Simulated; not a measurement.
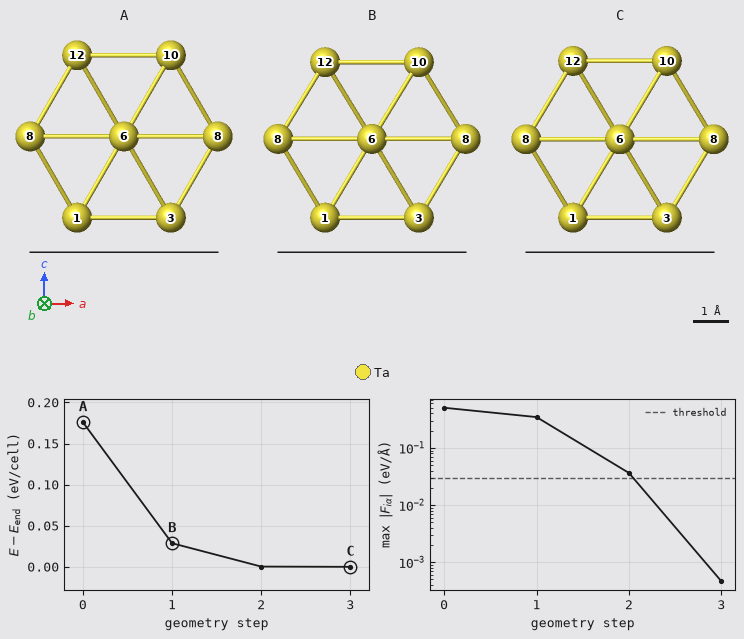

Frames of a constrained relaxation of a slab of composition Ta (cut from the Im-3m phase), marked on the history of the run. A ball-and-stick model of the cell of the calculation, outlined in the plane, without the vacuum, seen along the b axis.

Case: clean slab, lower half held. The slab is the (1 1 0) face of Ta. 4 atoms are held fixed.

These are results of DFT PBE, scalar-relativistic, plane waves, PAW, not measurements. Settings: plane-wave cutoff 420 eV; k-point mesh 6 × 6 × 1; occupations gaussian; smearing width 0.1 eV; no spin polarisation; dipole correction; atoms relaxed in a fixed cell; force threshold 0.03 eV/Å; at most 70 steps.

What happens along the run?

The largest moves, 0.16 Å, are those of Ta atoms. The lattice vectors keep their values. Some distances before and after: Ta–Ta 2.874 → 2.808 Å, Ta–Ta 3.319 → 3.261 Å. After 3 geometry steps the energy has fallen by 0.176 eV per cell of the calculation. The largest force component goes from 0.5 to 0.00046 eV/Å. The run took about 6 core-minutes on a shared host. From step 0 to 1: Ta atoms move most (0.20 Å), energy −0.147 eV per cell of the calculation. From step 1 to 3: Ta atoms move most (0.04 Å), energy −28.7 meV per cell of the calculation.

```tsv
step	E − E(0), meV/atom	largest force component, eV/Å
0	0.00	0.5041
1	-12.27	0.3460
2	-14.64	0.0364
3	-14.66	0.0005
```
